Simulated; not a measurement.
# NdTe (Fm-3m): single point with r2SCAN

Aim: the single point of NdTe with r2SCAN.

Everything below comes from runs of the program. Logs are shortened: lines on timing, memory, paths and dates and some standing lists are left out, and cuts for length are marked.

### 1 The cell of the first run

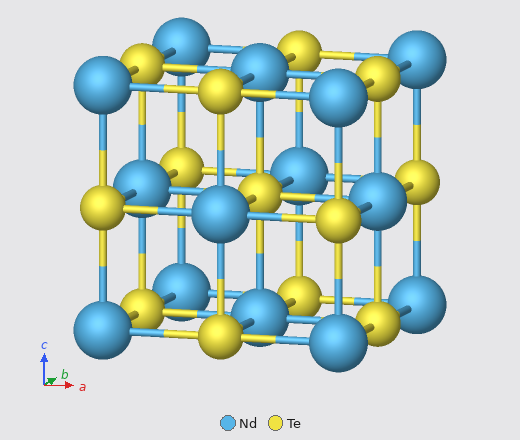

The structure, seen slightly off an axis (neodymium blue, tellurium yellow).

### 2 Single point, r2SCAN, collinear spin, antiferromagnetic start (another cell of the same crystal, with 4 atoms)

input.yaml

```yaml
crystal:
  lattice:
    - [3.131, 3.131, 6.262]
    - [3.131, -3.131, 0.0]
    - [3.131, 3.131, 0.0]
  atoms:
    - { symbol: Nd, position: [0.0, 0.0, 0.0], spin: 3.0 }
    - { symbol: Nd, position: [0.5, 0.5, 0.0], spin: -3.0 }
    - { symbol: Te, position: [0.5, 0.0, 0.5] }
    - { symbol: Te, position: [0.0, 0.5, 0.5] }
hamiltonian:
  xc: r2scan
  pseudopotentials: { kind: paw }
magnetization:
  spin_polarized: true
kpoints:
  mp_grid: { grid: [6, 6, 6] }
scf:
  occupations: { method: fermi_dirac, width: 0.05 }
output:
  forces: true
  stress: true
  eigenvalues: true
```

Potentials or basis: built-in PAW.

Started as:

```
$ dft run input.yaml --threads 2 --pin off --max-ram 5632MiB --backend cpu --events-out ev --progress --plain --runs-dir out
```

The log of the run:

```text
Warning: where an SCF of this run starts from atoms to list the orders of its open shells, Nd (site 0, from 0) starts with 3.13 μB on its 4f shell, in the place of the 3.00 μB that the deck gives it: an open f shell starts with all that it can hold by Hund's first rule. To start from spheres of the given moment, type scf.initial_density.shell_occupations: []
Warning: where an SCF of this run starts from atoms to list the orders of its open shells, Nd (site 1, from 0) starts with -3.13 μB on its 4f shell, in the place of the -3.00 μB that the deck gives it: an open f shell starts with all that it can hold by Hund's first rule. To start from spheres of the given moment, type scf.initial_density.shell_occupations: []
Warning: RAYON_NUM_THREADS=2 ignored (pool sized by the plan → 2); use --threads N
band count auto-derived: 46 (N_el = 60.0; filled up to band 30; 40 by the electrons, moments and atoms)
Engine: dft, x86_64-unknown-linux-gnu
Pseudopotentials: kind: paw
Pseudopotential: Nd, paw, valence charge 14, recommended cutoff 500 eV (meta_gga), Nd.paw
Pseudopotential: Te, paw, valence charge 16, recommended cutoff 500 eV (meta_gga), Te.paw
Functional definition: r2SCAN
  parameter k0 = 0.174
  parameter k1 = 0.065
  parameter a1 = 4.9479
  exchange = r2scan_x(k0 = k0, k1 = k1, a1 = a1)
  correlation = r2scan_c
Crystal: 4 atoms, lattice volume = 122.775 Å³
Basis set: ecut = 500 eV, 3059 PW (Γ), exchange–correlation on 240×144×144 points (64 copies of the dense FFT grid, shifted against one another)
Bands: 46, of which v1, the nominal top of the filled ones, is band 30 counted from 1 (29 counted from 0)
Symmetry: 16 space group operations
Space group: P4/mmm (ITA 123), of the structure as read, at distance tolerance 5.0e-5 Å
Magnetic group: BNS 123.350 (UNI 1010), of the structure as read, at distance tolerance 5.0e-5 Å
k-points: 40 of 216
Non-local potential: Nd, projectors of the file, l = 0: 3, l = 1: 2, l = 2: 2, l = 3: 3
Non-local potential: Te, projectors of the file, l = 0: 2, l = 1: 2, l = 2: 2, l = 3: 2
[... 141 lines left out ...]
SCF converged after 3 iterations
Stability not told: the SCF's own minimisation came to no verdict on its close; the lowest value that the minimisation read is 1.9e-3 (residual 1.3e-2): no lower mode is shown, and none is ruled out
Magnetization: -0.0007 μB (29.9996 up, 30.0004 down)
Absolute magnetization: 7.4623 μB (∫|ρ↑−ρ↓|, with the PAW one-centre terms)
Spin contamination: 3.5745 ħ² per cell (⟨S²⟩ above its minimum at these occupations)
Per-site moments (μB) at R_I (Å): [(3.536413500782817, 1.2915375), (-3.536525807770164, 1.2915375), (0.016079998389516487, 1.2915375), (-0.016186361396739537, 1.2915375)]
Free energy (F): -28687.728358 eV
Harris-Foulkes:  -28687.728358 eV  (|F-HF|=4.62e-9)
Internal energy: -28687.681943 eV  (E = F + TS)
E sigma→0 (E₀):  -28687.705150 eV
Entropy (-TS):   -0.046415 eV (-11.604 meV/atom)
Fermi energy:    12.567459 eV
--- Per-component energies (eV) ---
  E_band       = -488.565197
  E_kinetic    = 1070.026231
  E_local      = -3847.484134  (includes V_loc(G=0)·N_el)
  E_nonlocal   = -493.448831
  E_hartree    = 2170.733070
  E_xc         = -660.833354
  E_vxc        = -756.402452  (∫ρ·V_xc dr)
  E_paw        = -21039.451433  (= ΣΔE_a)
  E_vpaw       = -843.397909  (= ΣTr[D̂ρ^β])
  E_aug_tail   = -0.000080  (compensation charges beyond the density's cutoff)
  E_vtau       = 40.677887  (kinetic-family band-sum trace: ∫τ·v_τ [+ j·A + Jᵃ·Aᵃ] dr)
  E_ewald      = -5888.075261
  E_core_change = 0.851849  (= ΣΔE_core)
  E_smearing   = -0.046415  (= −TS)
  E_closure    = 0.000000  (closes the sum)
  Σ components = -28687.728358   (vs F -28687.728358, Δ=0.00e0)
--- Forces (eV/Å), atoms counted from 1 ---
  atom   1  Nd     0.00000000     0.00000000     0.00000000
  atom   2  Nd     0.00000000     0.00000000     0.00000000
  atom   3  Te     0.00000000     0.00000000     0.00000000
  atom   4  Te     0.00000000     0.00000000     0.00000000
  max |Σ_I F_I| component: 0.00e0 eV/Å
--- Stress (GPa, compression-positive) ---
        6.962396      -0.003551      -0.005461
       -0.003356       6.689291       0.000229
       -0.005105      -0.000009       6.920097
  P = ⅓ Tr σ = 6.8573 GPa (68.573 kbar)
--- Band table (eV; the first three rows and the last of 224) ---
  k-point 0 ↑: bands = ["-26.0396", "-25.6875", "-25.6864", "-25.6822", "-25.6639", "-25.6619", "-25.6603", "-25.6593", "-25.6576", "-25.6567", "-25.6556", "-24.2115", "-7.0158", "-6.9491", "-6.9443", "-5.7145", "-5.6354", "-5.6334", "-0.4341", "0.0934", "8.5032", "9.6425", "9.7081", "10.2058", "10.2285", "10.3054", "11.3325", "11.9118", "11.9985", "12.2800", "12.8897", "13.1701", "13.1729", "13.2298", "13.8930", "13.9354", "14.6088", "14.6852", "14.8528", "15.1626", "15.1833", "15.6503", "15.7983", "16.0137", "16.1998", "16.5429"]
  k-point 1 ↑: bands = ["-26.0314", "-25.6877", "-25.6866", "-25.6825", "-25.6690", "-25.6618", "-25.6602", "-25.6591", "-25.6577", "-25.6568", "-25.6554", "-24.2121", "-7.0189", "-7.0046", "-6.9323", "-5.7307", "-5.7079", "-5.6227", "-0.1315", "0.2802", "8.2520", "8.9929", "9.1674", "9.3349", "9.6734", "9.6916", "11.8579", "11.9278", "12.0299", "12.1820", "12.6547", "13.4865", "13.6104", "13.6275", "14.5352", "14.6327", "14.7088", "15.0491", "15.1308", "15.6022", "15.6964", "15.8471", "16.2900", "16.3156", "16.4770", "16.5895"]
  k-point 2 ↑: bands = ["-26.0141", "-25.6881", "-25.6869", "-25.6829", "-25.6803", "-25.6617", "-25.6599", "-25.6588", "-25.6580", "-25.6570", "-25.6550", "-24.2130", "-7.1288", "-7.0317", "-6.9090", "-5.8339", "-5.7314", "-5.5960", "0.5086", "0.6656", "7.3542", "7.6162", "8.6185", "8.7887", "8.9149", "8.9256", "11.8653", "11.8983", "11.9535", "12.5072", "13.5500", "14.0309", "14.4032", "14.6301", "14.6716", "14.7255", "14.9389", "15.5168", "15.7122", "15.7282", "15.9064", "15.9960", "16.1595", "16.5680", "16.6912", "16.7684"]
  k-point 111 ↓: bands = ["-26.0549", "-25.7021", "-25.6858", "-25.6848", "-25.6621", "-25.6599", "-25.6591", "-25.6577", "-25.6563", "-25.6536", "-25.6265", "-24.1892", "-7.0789", "-7.0742", "-6.9772", "-5.7833", "-5.7811", "-5.6979", "0.0812", "0.1061", "8.4958", "8.4993", "9.6048", "9.6776", "9.7039", "9.7558", "11.3612", "11.3649", "11.9286", "11.9956", "12.0765", "12.6133", "14.5300", "14.6913", "14.7240", "14.8971", "15.2120", "15.6330", "15.8101", "15.8326", "15.8788", "16.2753", "16.3574", "16.4170", "16.6320", "16.7540"]
```

Run time: 21 min. Hardware: 2 threads of AMD EPYC 9R45 (Zen 5), shared host; peak memory 3.7 GiB.

What came out:

```
Free energy            : -28687.7284 eV
Pressure               : 6.9 GPa
Band gap on the k mesh : none (metal or under the smearing width)
Net moment             : 0.00 μB per cell
Absolute moment        : 7.46 μB per cell
Site moments           : Nd +3.54, -3.54; Te +0.02, -0.02 μB
```

Caveat: the magnetic or orbital state may not be the lowest; spin-orbit coupling is left out, which moves the levels of the heavy elements; without U or exact exchange the open f shell lies at the Fermi level, which spoils levels, moments and volumes. The state reached can hang on the start; a lower one may exist.
